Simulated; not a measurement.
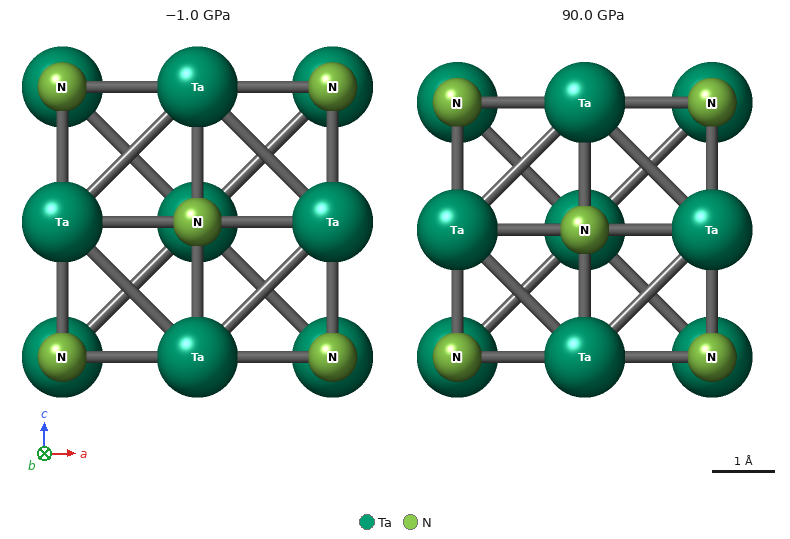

A crystal of TaN (set up in Fm-3m), relaxed (cell and atoms) at several target pressures. The picture shows the first and the last member. Style: ball-and-stick. Shown: the conventional cell (4 times the calculation's cell), along the b axis. Lengths and directions refer to the drawn axes.

Computed with an electronic-structure code: DFT r2SCAN, scalar-relativistic, plane waves, PAW. Set-up: plane-wave cutoff 500 eV; k-point mesh 16 × 16 × 16 at −1.0 to 50.0, 18 × 18 × 18 at 90.0 GPa; occupations gaussian; smearing width 0.1 eV; no spin polarisation; cell and atoms relaxed; force threshold 0.008 eV/Å.

```json
{"pressure (GPa)": "−1.0", "volume (Å³/atom)": "10.654", "a (Å)": "4.401"}
{"pressure (GPa)": "0.0", "volume (Å³/atom)": "10.623", "a (Å)": "4.397"}
{"pressure (GPa)": "1.0", "volume (Å³/atom)": "10.593", "a (Å)": "4.392"}
{"pressure (GPa)": "4.0", "volume (Å³/atom)": "?", "a (Å)": "?"}
{"pressure (GPa)": "12.0", "volume (Å³/atom)": "10.290", "a (Å)": "4.350"}
{"pressure (GPa)": "25.0", "volume (Å³/atom)": "9.983", "a (Å)": "4.306"}
{"pressure (GPa)": "50.0", "volume (Å³/atom)": "9.502", "a (Å)": "4.236"}
{"pressure (GPa)": "90.0", "volume (Å³/atom)": "8.916", "a (Å)": "4.147"}
```

### Fill in the missing row.

Murnaghan's form V = V₀(1 + B′P/B₀)^(−1/B′), with V₀ = 10.623 Å³ from the row at zero pressure, fits the other rows with B₀ = 355 GPa and B′ = 4.00 (largest miss 0.002 Å³). At 4.0 GPa it gives 10.623 × (1 + 4.00 × 4.0/355)^(−1/4.00) = 10.507 Å³ per atom. The calculation gives 10.505 Å³/atom (a = 4.380 Å). The estimate is 0.002 Å³/atom too high. From the first member to the last: Ta–Ta 3.112 → 2.932 Å, N–Ta 2.200 → 2.074 Å.

The whole series:

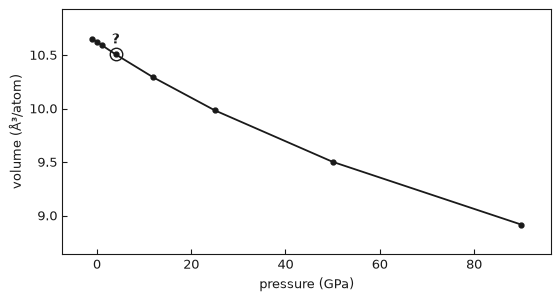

Whether another phase lies lower wasn't checked.

Run times: 8 of the runs behind this (inputs of 2 atoms) took 5.1 to 24 s of wall time each (median 9 s), on one thread of AMD EPYC 9R45 (Zen 5) or Arm Neoverse V1. Of these: r2SCAN cell relaxation, 24 s. Launch command: `dft run input.yaml --threads 1 --pin off --max-ram 2560MiB --backend cpu --events-out ev --progress --plain --runs-dir out`. The hosts were shared, so the times are rough. The program was a development build.
